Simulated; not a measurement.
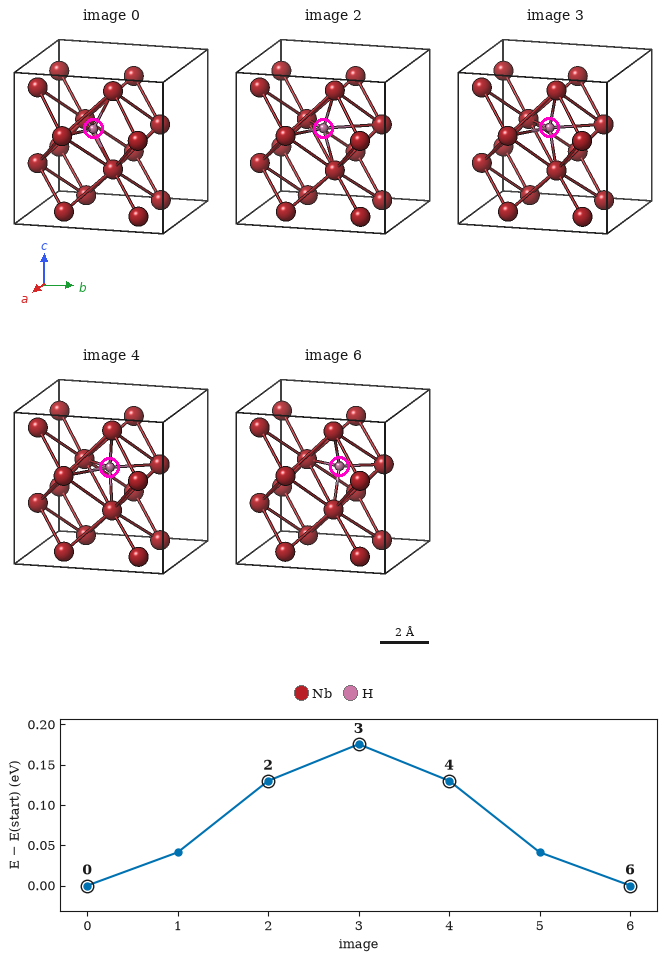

NEB run on a defect cell of composition Nb16H (17 atoms in the cell). Images are numbered from 0 (start) to 6 (end). Style: ball-and-stick. Shown: the simulation cell (origin moved), slightly off an axis. The moving atom is ringed, with any periodic copies. Bonds to atoms that aren't drawn are left out.

Level of theory: DFT PBEsol, scalar-relativistic, plane waves, PAW.

Input file:
```yaml
crystal:
  lattice:
    - [6.544290939, 0.0, 0.0]
    - [0.0, 6.544290939, 0.0]
    - [0.0, 0.0, 6.544290939]
  atoms:
    - { symbol: Nb, position: [-0.0085017611, -0.0074487981, -9.6389e-06] }
    - { symbol: Nb, position: [0.5085012723, -0.0074511961, -8.1888e-06] }
    - { symbol: Nb, position: [-0.0004906007, 0.4991026384, 8.1888e-06] }
    - { symbol: Nb, position: [0.0009900458, 0.002660989, 0.4999842375] }
    - { symbol: Nb, position: [0.2499991245, 0.2574668067, 0.2584975893] }
    - { symbol: Nb, position: [0.5004915624, 0.4991030779, 9.1927e-06] }
    - { symbol: Nb, position: [0.499011527, 0.0026595172, 0.4999842409] }
    - { symbol: Nb, position: [0.7499974599, 0.2473606958, 0.2490178903] }
    - { symbol: Nb, position: [-0.0009271077, 0.5038769169, 0.5000119639] }
    - { symbol: Nb, position: [0.250001648, 0.7509159241, 0.2504870715] }
    - { symbol: Nb, position: [0.2499977324, 0.257448594, 0.741497966] }
    - { symbol: Nb, position: [0.5009261046, 0.50387321, 0.500012776] }
    - { symbol: Nb, position: [0.7500020095, 0.7461419135, 0.2509261564] }
    - { symbol: Nb, position: [0.749997056, 0.2473344193, 0.7509917483] }
    - { symbol: Nb, position: [0.2500008755, 0.7508969221, 0.7495035235] }
    - { symbol: Nb, position: [0.7500014518, 0.7461236549, 0.7490755808] }
    - { symbol: H, position: [0.2500003101, 0.1249947837, 4.4916e-06] }
basis:
  ecutwfc: 420
  xc_grid: 2
kpoints:
  mp_grid: { grid: [4, 4, 4], shift: [0.5, 0.5, 0.5] }
hamiltonian:
  xc: pbesol
scf:
  occupations: { method: gaussian, width: 0.1 }
output:
  forces: true
neb:
  images: 5
  f_tol: 0.05
  max_iterations: 70
  order_check: false
  final_atoms:
    - { symbol: Nb, position: [-0.0074487981, -0.0085017611, -9.6389e-06] }
    - { symbol: Nb, position: [0.4991026384, -0.0004906007, 8.1888e-06] }
    - { symbol: Nb, position: [-0.0074511961, 0.5085012723, -8.1888e-06] }
    - { symbol: Nb, position: [0.002660989, 0.0009900458, 0.4999842375] }
    - { symbol: Nb, position: [0.2574668067, 0.2499991245, 0.2584975893] }
    - { symbol: Nb, position: [0.4991030779, 0.5004915624, 9.1927e-06] }
    - { symbol: Nb, position: [0.5038769169, -0.0009271077, 0.5000119639] }
    - { symbol: Nb, position: [0.7509159241, 0.250001648, 0.2504870715] }
    - { symbol: Nb, position: [0.0026595172, 0.499011527, 0.4999842409] }
    - { symbol: Nb, position: [0.2473606958, 0.7499974599, 0.2490178903] }
    - { symbol: Nb, position: [0.257448594, 0.2499977324, 0.741497966] }
    - { symbol: Nb, position: [0.50387321, 0.5009261046, 0.500012776] }
    - { symbol: Nb, position: [0.7461419135, 0.7500020095, 0.2509261564] }
    - { symbol: Nb, position: [0.7508969221, 0.2500008755, 0.7495035235] }
    - { symbol: Nb, position: [0.2473344193, 0.749997056, 0.7509917483] }
    - { symbol: Nb, position: [0.7461236549, 0.7500014518, 0.7490755808] }
    - { symbol: H, position: [0.1249947837, 0.2500003101, 4.4916e-06] }
```

Command:
```bash
dft run input.yaml --threads 4 --pin off --max-ram 8192MiB --backend cpu --events-out ev --progress --plain --runs-dir out
```

Q: What happens along the path, and what is the barrier?

A: The two ends have the same energy, and the highest point, image 3, lies 0.176 eV above the start. The H atom travels furthest, 1.16 Å from end to end, along [−1 1 0], on a straight line. At the highest image its nearest neighbour (Nb) is 1.83 Å away, against 1.90 Å at the start, and the surrounding atoms stand up to 0.06 Å off the mean of their end positions. The band converged in 6 iterations, with a climbing image at the top.

Limits of the set-up: the periodic images lie only 6.5 Å apart, so the values are limited by the cell's size.

The PBEsol path search behind this (17 atoms in its input) needed 24 min (wall time) on 4 threads of Arm Neoverse V1, with a peak memory of 4.4 GiB. The host was shared, so the time is rough. The program was a development build.
